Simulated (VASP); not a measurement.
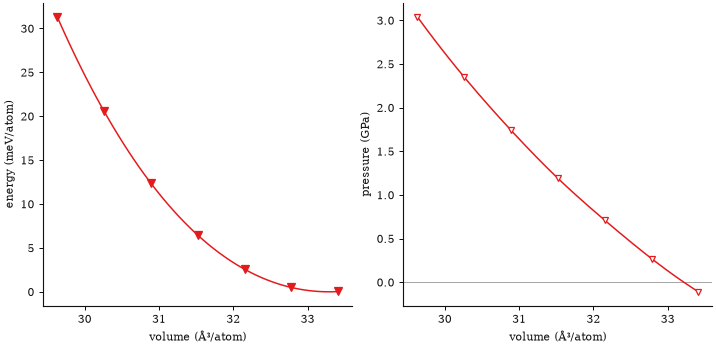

The picture above shows the energy and pressure against volume for TlBr, space group Pm-3m (No. 221).

Cell as given: a = 3.980 Å, b = 3.980 Å, c = 3.980 Å, α = 90.00°, β = 90.00°, γ = 90.00°; 2 atoms.

Method: plane-wave DFT, no spin polarisation; energies at scaled volumes of the given cell, shape and fractions fixed, counted from the fit's minimum, third-order Birch-Murnaghan fit (VASP 6.6.1). Level: PBE.

k mesh 7×7×7; occupations Fermi–Dirac; smearing width 0.05 eV; potentials VASP PAW PBE potentials, recommended; wave cutoff 520 eV.

Tabulate the plotted points.

```csv
volume (Å³/atom),energy (meV/atom),pressure (GPa)
29.63,31.31,3.04
30.26,20.55,2.35
30.89,12.36,1.74
31.52,6.44,1.19
32.15,2.57,0.71
32.78,0.49,0.27
33.41,0.03,-0.11
```

Keep in mind: the fit and the printed pressures may not fully agree, or the minimum may lie near the end of the range; spin-orbit coupling left out, heavy elements.

Wall times with 2 atoms in the input: PBE single point, 17 s; PBE equation of state (7 runs), 15 s to 2.2 min each. They ran on one MPI rank of Intel Xeon Platinum 8488C (Sapphire Rapids). The times give a sense of scale, and aren't a controlled comparison. The hosts were shared with other jobs, which can slow a run.
